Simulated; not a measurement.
System: NaHF2.

Space group C2; the calculation finds a residual pressure of about −3 GPa at this fixed cell. The cell comes from a database of computed structures, not from a measurement.

```
Na H F
1.0
     5.06818    0.00000    0.00000
     0.00000    5.72335    0.00000
    -0.51649    0.00000    3.20284
Na H F
2 2 4
Direct
  0.00000 0.73725 0.50000
  0.50000 0.23725 0.50000
  0.00000 0.09832 0.00000
  0.50000 0.59832 0.00000
  0.20331 0.08017 0.89062
  0.70331 0.58017 0.89062
  0.29669 0.58017 0.10938
  0.79669 0.08017 0.10938
```

The calculation used an electronic-structure code, DFT r2SCAN, scalar-relativistic, plane waves, PAW.

> Which states lie at the band edges, or at the Fermi level if it is a metal?

It is gapped, with a Kohn–Sham gap of 7.3 eV on the k-point mesh.
The top of the valence band: F 2p (over 95 %) by Löwdin projection on a minimal orbital set; in space F over 95 %, Na little and H little.
The bottom of the conduction band: Na 3s (75 %) and F 2s (15 %) by Löwdin projection on a minimal orbital set; in space F about 80 %, Na about 20 % and H little. The two measures disagree here: the projection uses a minimal set of atomic orbitals, while the spatial cells share out diffuse density by volume.

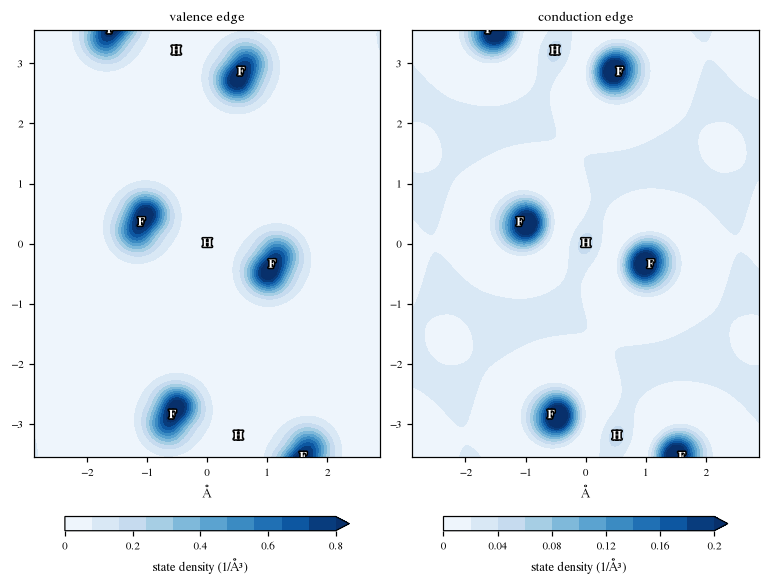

Computed densities of these states (windows −0.6 to 0.0 eV and +7.2 to +7.9 eV about the valence-band maximum) on the (010) plane of the conventional cell.

In a PAW calculation such maps are meaningful between the atoms, not at the nuclei.

Of two timed runs behind this (inputs of 4 atoms), the shorter needed 10 s of wall time and the longer 34 s, on one thread of Intel Xeon 6975P-C (Granite Rapids). Launch command: `dft run input.yaml --threads 1 --pin off --max-ram 2560MiB --backend cpu --events-out ev --progress --plain --runs-dir out`. The hosts were shared, so the times are rough. The program was a development build.
